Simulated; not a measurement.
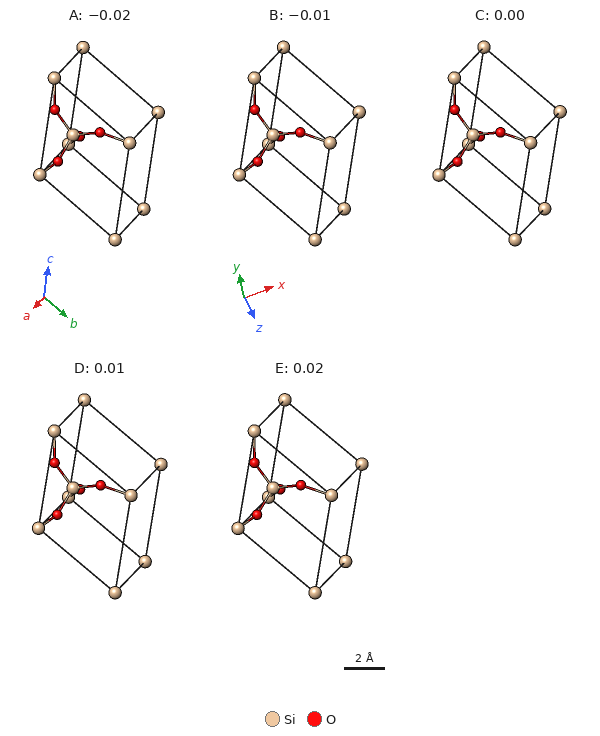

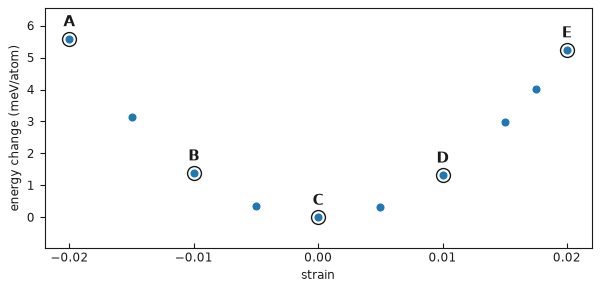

Solid SiO2 (I-42d): the cell is strained along x alone, with the atoms kept at their fractional coordinates. x, y and z are the Cartesian axes of the input. The lettered frames are marked on the plot. The picture is a ball-and-stick view of the cell of the calculation, seen slightly off an axis.

Computed with DFT LDA, scalar-relativistic, plane waves, PAW. Set-up: plane-wave cutoff 420 eV; k-point mesh 8 × 8 × 8; occupations gaussian; smearing width 0.05 eV; no spin polarisation. Energies (free energies at the smearing named) are counted from the relaxed crystal.

Question: What does the scan show?

Answer: The lowest computed point lies at the strain 0.00 (0.00 meV/atom). At the ends of the scan the energy is 5.59 meV/atom (−0.02) and 5.24 meV/atom (0.02). The curvature at zero strain, (1/V) d²E/dε², is about 300 GPa; it is C₁₁ with clamped ions. The distortion takes the space group from I-42d to I2_12_12_1. At the strain −0.02 the cell of the drawing goes a 5.040 → 5.016 Å, b 5.040 → 5.016 Å, c 5.040 → 5.016 Å, α 121.5° → 122.5°, β 121.5° → 121.2°, γ 87.4° → 86.8°.

The computed points:

```tsv
strain	energy change (meV/atom)
−0.0200	5.59
−0.0150	3.14
−0.0100	1.39
−0.0050	0.35
0.0000	0.00
0.0050	0.32
0.0100	1.32
0.0150	2.97
0.0175	4.02
0.0200	5.24
```

Timing: 10 of the runs behind this (LDA single point; inputs of 6 atoms) took 7.5 to 11 s of wall time each (median 7.7 s), on 1 to 2 threads of Intel Xeon 6975P-C (Granite Rapids) or Intel Xeon at 2.5 GHz (Skylake/Cascade Lake). Launch command of the longest: `dft run input.yaml --threads 1 --pin off --max-ram 2560MiB --backend cpu --events-out ev --progress --plain --runs-dir out`. The hosts were shared with other jobs. The program was a development build.
